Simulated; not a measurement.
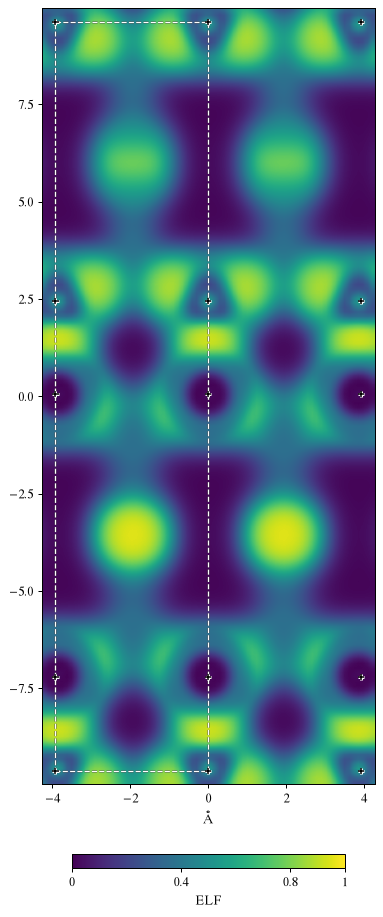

The ELF on a plane through atoms (crosses mark nuclei in the plane).

Computed with DFT, PBE with spin-orbit coupling, plane waves, PAW.

Candidates:
A. SiGe, a = 3.93 Å, b = 3.93 Å, c = 19.23 Å, α = 90.00°, β = 90.00°, γ = 120.00°. Space group R-3m; started from the ordered alloy on diamond lattice prototype, which need not be the ambient phase; computed pressure about 2 GPa in this cell.
B. Hf₃N₄, a = 3.39 Å, b = 3.39 Å, c = 25.24 Å, α = 90.00°, β = 90.00°, γ = 120.00°. Space group R-3m; a structure from a database of computed crystals, not necessarily the ambient phase; started from the database structure prototype, which need not be the ambient phase; computed pressure about 4 GPa in this cell.

Question: Which candidate gave the map?

Answer: Candidate A: SiGe on the (100) plane of the conventional cell, which holds Si and Ge. Si–Ge (2.40 Å): the ELF peaks at about 0.90 between the atoms; a shared electron pair.

Time and hardware: of two timed runs behind this (inputs of 4 to 7 atoms), the shorter took 63 s of wall time and the longer 91 s, on 2 to 4 threads of AMD EPYC (Zen 3) or Intel Xeon at 2.5 GHz (Skylake/Cascade Lake). The hosts were shared, so the times are rough. The program was a development build.
